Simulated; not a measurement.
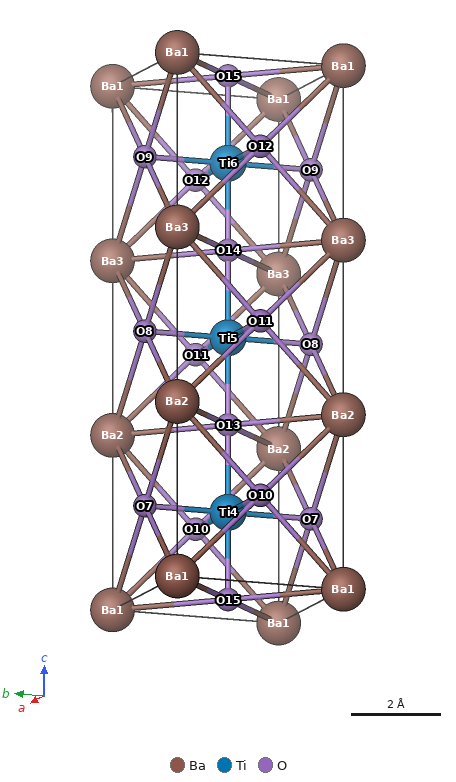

Figure 1. The input geometry of run 1 (ball-and-stick view of the cell of the calculation, seen at an oblique angle; atoms are numbered from 1 in the order of the input). An atom can appear more than once, as a periodic image.

## BaTiO3: a changed input and its effect

System: BaTiO3 (Pm-3m, 15 atoms in the cell).
Method of run 1: DFT, PBE, plane waves, PAW, Ueff = 3 eV on Ti d, no spin polarisation.

The structure derives from an entry of the Crystallography Open Database. Text and figures count atoms from 1; the logs count them from 0 in places.

Input, run 1:
```yaml
crystal:
  lattice:
    - [0.0, -4.0192318612, 0.0]
    - [0.0, 0.0, -4.0192813204]
    - [12.0576955837, 0.0, 0.0]
  atoms:
    - { symbol: Ba, position: [0.0, 0.0, 0.0] }
    - { symbol: Ba, position: [0.0, 0.0, 0.3333333333] }
    - { symbol: Ba, position: [0.0, 0.0, 0.6666666667] }
    - { symbol: Ti, position: [0.5, 0.5, 0.1666666667] }
    - { symbol: Ti, position: [0.5, 0.5, 0.5] }
    - { symbol: Ti, position: [0.5, 0.5, 0.8333333333] }
    - { symbol: O, position: [0.5, 1.0, 0.1666666667] }
    - { symbol: O, position: [0.5, 1.0, 0.5] }
    - { symbol: O, position: [0.5, 1.0, 0.8333333333] }
    - { symbol: O, position: [1.0, 0.5, 0.1666666667] }
    - { symbol: O, position: [1.0, 0.5, 0.5] }
    - { symbol: O, position: [1.0, 0.5, 0.8333333333] }
    - { symbol: O, position: [0.5, 0.5, 0.3333333333] }
    - { symbol: O, position: [0.5, 0.5, 0.6666666667] }
    - { symbol: O, position: [0.5, 0.5, 0.0] }
basis:
  ecutwfc: 420
kpoints:
  mp_grid: { grid: [7, 7, 3] }
hamiltonian:
  xc: pbe
  hubbard: { sites: [{ species: Ti, l: d, u_eff: 3.0 }], double_counting: fll }
scf:
  occupations: { method: gaussian, width: 0.05 }
  convergence: { dr2_threshold: 1.0e-09 }
output:
  forces: true
  eigenvalues: true
  stress: true
```

Launched with:
```bash
dft run input.yaml --threads 2 --pin off --max-ram 5120MiB --backend cpu --events-out ev --progress --plain --runs-dir out
```

Hardware: 2 threads of Arm Neoverse V2, 24 GiB of memory available, shared host.

Output, shortened to warnings, some set-up lines, iterations and results (run 1):
```
Warning: 24 symmetry operations that the atoms keep within the bar at which the run's group was sought (crystal.symmetry.tolerance 1.0e-5, or twice it) were not taken beside the 24 unitary ones that the detection took (of a slab, those that keep its plane). If the more symmetric cell is meant, write the vectors of crystal.lattice to more decimals, or, with the positions in fractional coordinates, …
Basis set: ecut = 420 eV, 3801 PW (Γ), exchange–correlation on 54×54×162 points (8 copies of the dense FFT grid, shifted against one another)
Symmetry: 24 space group operations
k-points: 32 of 147
Initial density: superposition of atomic densities (chi_scale 0.1, normalization cell, long waves of neutral atoms under a Hubbard term (reshape's long-wave potential 0.00 eV rms, cloud 2.81 Å wide))
[...]
SCF iter   1: F=—  HF=-30472.845156 eV  |F-HF|=—  |Δ(HF+E_count)|=         —  Δρ=5.84e-2  dr2=9.61e0  ethr=3.10e-3  ⟨swp⟩=6.8  Hψ=10613  notcnv=0  defer=3
SCF iter   2: F=—  HF=-30471.081952 eV  |F-HF|=—  |Δ(HF+E_count)|=    1.76e0  Δρ=3.09e-2  dr2=1.75e0  ethr=3.10e-3  ⟨swp⟩=3.1  Hψ=5578  notcnv=0  defer=210
SCF iter   3: F=—  HF=-30470.900848 eV  |F-HF|=—  |Δ(HF+E_count)|=   1.81e-1  Δρ=1.48e-2  dr2=5.57e-1  ethr=1.46e-3  ⟨swp⟩=2.5  Hψ=3483  notcnv=0  defer=210
SCF iter   4: F=—  HF=-30470.861212 eV  |F-HF|=—  |Δ(HF+E_count)|=   3.96e-2  Δρ=6.95e-3  dr2=8.75e-2  ethr=4.64e-4  ⟨swp⟩=2.8  Hψ=3915  notcnv=0  defer=210
SCF iter   5: F=—  HF=-30470.862245 eV  |F-HF|=—  |Δ(HF+E_count)|=   1.03e-3  Δρ=1.71e-3  dr2=5.39e-3  ethr=7.29e-5  ⟨swp⟩=2.3  Hψ=4581  notcnv=0  defer=216
SCF iter   6: F=—  HF=-30470.864243 eV  |F-HF|=—  |Δ(HF+E_count)|=   2.00e-3  Δρ=4.05e-4  dr2=3.15e-4  ethr=4.49e-6  ⟨swp⟩=2.0  Hψ=3616  notcnv=0  defer=216
SCF iter   7: F=—  HF=-30470.864413 eV  |F-HF|=—  |Δ(HF+E_count)|=   1.69e-4  Δρ=1.44e-4  dr2=3.42e-5  ethr=2.62e-7  ⟨swp⟩=2.0  Hψ=3716  notcnv=0  defer=216
SCF iter   8: F=—  HF=-30470.864417 eV  |F-HF|=—  |Δ(HF+E_count)|=   4.45e-6  Δρ=7.15e-5  dr2=8.24e-6  ethr=2.85e-8  ⟨swp⟩=2.0  Hψ=3907  notcnv=0  defer=216
SCF iter   9: F=—  HF=-30470.864407 eV  |F-HF|=—  |Δ(HF+E_count)|=   1.06e-5  Δρ=2.15e-5  dr2=8.71e-7  ethr=6.87e-9  ⟨swp⟩=2.0  Hψ=3203  notcnv=0  defer=216
SCF iter  10: F=—  HF=-30470.864407 eV  |F-HF|=—  |Δ(HF+E_count)|=   2.60e-7  Δρ=4.17e-6  dr2=3.16e-8  ethr=7.26e-10  ⟨swp⟩=2.0  Hψ=3606  notcnv=0  defer=216
SCF iter  11: F=-30470.864407 eV  HF=-30470.864407 eV  |F-HF|=1.16e-10  |Δ(HF+E_count)|=   1.39e-8  Δρ=4.53e-7  dr2=3.63e-10  ethr=1.00e-12  ⟨swp⟩=12.9  Hψ=14711  notcnv=0
SCF 1 converged in 11 iterations: F = -30470.864407 eV  dr2 = 3.63e-10
SCF converged after 11 iterations
Free energy (F): -30470.864407 eV
Harris-Foulkes:  -30470.864407 eV  (|F-HF|=1.16e-10)
Internal energy: -30470.864407 eV  (E = F + TS)
E sigma→0 (E₀):  -30470.864407 eV
Fermi energy:    11.287024 eV
--- Per-component energies (eV) ---
  E_band       = -447.920325
  E_kinetic    = 2905.375038
  E_local      = -6311.505753  (includes V_loc(G=0)·N_el)
  E_nonlocal   = 606.617070
  E_hartree    = 2453.551777
  E_xc         = -1474.212143
  E_vxc        = -1638.077147  (∫ρ·V_xc dr)
  E_hubbard    = 7.649832  (on-site DFT+U / exact-exchange correction)
  E_vhub       = 5.304740  (the Hubbard potential's part of the band-sum identity)
  E_paw        = -20231.014090  (= ΣΔE_a)
  E_vpaw       = -922.759868  (= ΣTr[D̂ρ^β])
  E_aug_tail   = 0.022167  (compensation charges beyond the density's cutoff)
  E_ewald      = -8427.348305
  E_smearing   = -0.000000  (= −TS)
  E_closure    = -0.000000  (closes the sum)
  Σ components = -30470.864407   (vs F -30470.864407, Δ=0.00e0)
--- Forces (eV/Å), atoms counted from 1 ---
  atom   1  Ba     0.00000000     0.00000000     0.00000000
  atom   2  Ba     0.00000000     0.00000000     0.00000000
  atom   3  Ba    -0.00000000    -0.00000000     0.00000000
  atom   4  Ti     0.00000000     0.00000000    -0.00000000
  atom   5  Ti     0.00000000     0.00000000     0.00000000
  atom   6  Ti     0.00000000     0.00000000     0.00000000
  atom   7  O     -0.00000000    -0.00000000    -0.00000000
  atom   8  O      0.00000000     0.00000000     0.00000000
  atom   9  O      0.00000000     0.00000000     0.00000000
  atom  10  O     -0.00000000     0.00000000    -0.00000000
  atom  11  O      0.00000000     0.00000000     0.00000000
  atom  12  O      0.00000000     0.00000000     0.00000000
  atom  13  O      0.00000000     0.00000000     0.00000000
  atom  14  O      0.00000000     0.00000000     0.00000000
  atom  15  O      0.00000000     0.00000000     0.00000000
  max |Σ_I F_I| component: 1.06e-27 eV/Å
--- Stress (GPa, compression-positive) ---
        0.856391      -0.000000       0.000000
       -0.000000       0.858207      -0.000000
        0.000000      -0.000000       0.855982
  P = ⅓ Tr σ = 0.8569 GPa (8.569 kbar)
Occupation matrices written to [file]
```

For run 2 the input was changed thus:
```diff
-  hubbard: { sites: [{ species: Ti, l: d, u_eff: 3.0 }], double_counting: fll }
-  convergence: { dr2_threshold: 1.0e-09 }
+  write_density: true
+  write_potential: true
+  elf: true
+  volumetric_format: npy
```

Predict how the results change.

The total energies belong to different models, so their difference says nothing on which is more stable or more accurate. The gap on the mesh goes from 2.16 to 1.83 eV. The pressure goes from 0.86 to 0.00 GPa. The SCF takes 7 iterations against 11. The two runs start from different initial densities, which also moves the count.

Output, shortened to warnings, some set-up lines, iterations and results (run 2):
```
Warning: 24 symmetry operations that the atoms keep within the bar at which the run's group was sought (crystal.symmetry.tolerance 1.0e-5, or twice it) were not taken beside the 24 unitary ones that the detection took (of a slab, those that keep its plane). If the more symmetric cell is meant, write the vectors of crystal.lattice to more decimals, or, with the positions in fractional coordinates, …
Basis set: ecut = 420 eV, 3801 PW (Γ), exchange–correlation on 54×54×162 points (8 copies of the dense FFT grid, shifted against one another)
Symmetry: 24 space group operations
k-points: 32 of 147
Initial density: superposition of atomic densities (neutral atoms: chi_scale 0, normalization atom), corrected by the library's trained network
[...]
SCF iter   1: F=—  HF=-30478.701983 eV  |F-HF|=—  |Δ(HF+E_count)|=         —  Δρ=1.53e-3  dr2=2.76e-3  ethr=1.77e-3  ⟨swp⟩=5.9  Hψ=9927  notcnv=0  defer=8
SCF iter   2: F=—  HF=-30478.701406 eV  |F-HF|=—  |Δ(HF+E_count)|=   5.78e-4  Δρ=7.39e-4  dr2=5.14e-4  ethr=2.30e-6  ⟨swp⟩=2.0  Hψ=4652  notcnv=0  defer=42
SCF iter   3: F=—  HF=-30478.701817 eV  |F-HF|=—  |Δ(HF+E_count)|=   4.11e-4  Δρ=1.18e-4  dr2=4.66e-5  ethr=4.29e-7  ⟨swp⟩=2.6  Hψ=3546  notcnv=0  defer=42
SCF iter   4: F=—  HF=-30478.699494 eV  |F-HF|=—  |Δ(HF+E_count)|=   2.32e-3  Δρ=7.09e-5  dr2=1.54e-5  ethr=3.88e-8  ⟨swp⟩=2.0  Hψ=3998  notcnv=0  defer=42
SCF iter   5: F=—  HF=-30478.699493 eV  |F-HF|=—  |Δ(HF+E_count)|=   1.49e-6  Δρ=2.34e-5  dr2=1.15e-6  ethr=1.28e-8  ⟨swp⟩=2.3  Hψ=3254  notcnv=0  defer=42
SCF iter   6: F=—  HF=-30478.699492 eV  |F-HF|=—  |Δ(HF+E_count)|=   2.41e-7  Δρ=1.10e-5  dr2=1.28e-7  ethr=9.55e-10  ⟨swp⟩=2.2  Hψ=4039  notcnv=0  defer=42
SCF iter   7: F=-30478.699492 eV  HF=-30478.699492 eV  |F-HF|=5.68e-10  |Δ(HF+E_count)|=   3.76e-8  Δρ=1.49e-6  dr2=3.39e-9  ethr=8.33e-11  ⟨swp⟩=13.6  Hψ=16976  notcnv=0
SCF 1 converged in 7 iterations: F = -30478.699492 eV  dr2 = 3.39e-9
SCF converged after 7 iterations
Free energy (F): -30478.699492 eV
Harris-Foulkes:  -30478.699492 eV  (|F-HF|=5.68e-10)
Internal energy: -30478.699492 eV  (E = F + TS)
E sigma→0 (E₀):  -30478.699492 eV
Fermi energy:    10.994844 eV
--- Per-component energies (eV) ---
  E_band       = -442.255037
  E_kinetic    = 2905.444313
  E_local      = -6326.288325  (includes V_loc(G=0)·N_el)
  E_nonlocal   = 609.954017
  E_hartree    = 2465.586393
  E_xc         = -1473.399490
  E_vxc        = -1637.049151  (∫ρ·V_xc dr)
  E_paw        = -20232.670167  (= ΣΔE_a)
  E_vpaw       = -925.509236  (= ΣTr[D̂ρ^β])
  E_aug_tail   = 0.022072  (compensation charges beyond the density's cutoff)
  E_ewald      = -8427.348305
  E_smearing   = -0.000000  (= −TS)
  E_closure    = -0.000000  (closes the sum)
  Σ components = -30478.699492   (vs F -30478.699492, Δ=0.00e0)
--- Forces (eV/Å), atoms counted from 1 ---
  atom   1  Ba     0.00000000     0.00000000     0.00000000
  atom   2  Ba     0.00000000     0.00000000     0.00000000
  atom   3  Ba    -0.00000000    -0.00000000    -0.00000000
  atom   4  Ti    -0.00000000    -0.00000000     0.00000000
  atom   5  Ti     0.00000000     0.00000000     0.00000000
  atom   6  Ti     0.00000000     0.00000000    -0.00000000
  atom   7  O      0.00000000     0.00000000    -0.00000000
  atom   8  O      0.00000000     0.00000000     0.00000000
  atom   9  O      0.00000000     0.00000000     0.00000000
  atom  10  O      0.00000000     0.00000000     0.00000000
  atom  11  O      0.00000000     0.00000000     0.00000000
  atom  12  O      0.00000000     0.00000000     0.00000000
  atom  13  O      0.00000000     0.00000000     0.00000000
  atom  14  O      0.00000000     0.00000000    -0.00000000
  atom  15  O      0.00000000     0.00000000     0.00000000
  max |Σ_I F_I| component: 6.73e-29 eV/Å
--- Stress (GPa, compression-positive) ---
        0.000996       0.000000       0.000000
        0.000000       0.003008       0.000000
        0.000000      -0.000000       0.000802
  P = ⅓ Tr σ = 0.0016 GPa (0.016 kbar)
```

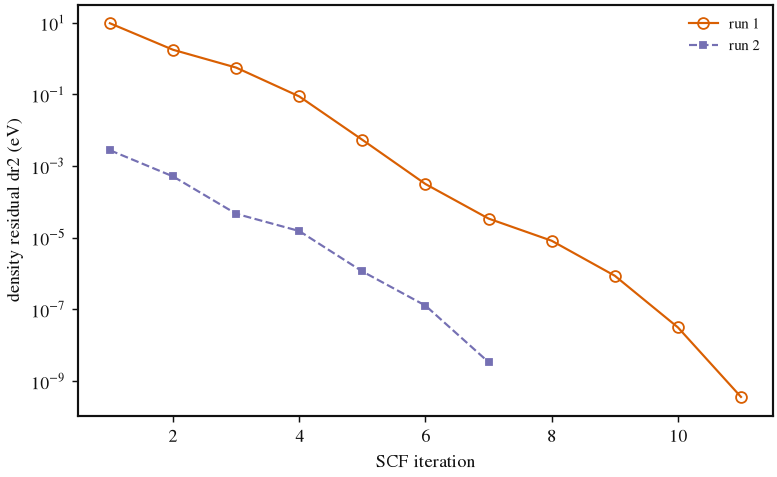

Figure 2. Convergence of the two runs: density residual dr2 against the SCF iteration. Run 1 takes 11 iterations in all, and run 2 takes 7.

The two runs side by side:

| quantity | run 1 | run 2 |
| --- | --- | --- |
| outcome | converged | converged |
| free energy per atom (eV) | −2031.3910 | −2031.9133 |
| gap on the mesh (eV) | 2.16 | 1.83 |
| pressure (GPa) | 0.86 | 0.00 |
| largest force (eV/Å) | 0.000 | 0.000 |
| SCF iterations | 11 | 7 |
| irreducible k-points | 32 | 32 |
| plane waves at Γ | 3801 | 3801 |
| wall time (shared host) | 23 s | 18 s |

For both runs: Warnings: near-symmetries of the structure were not used.
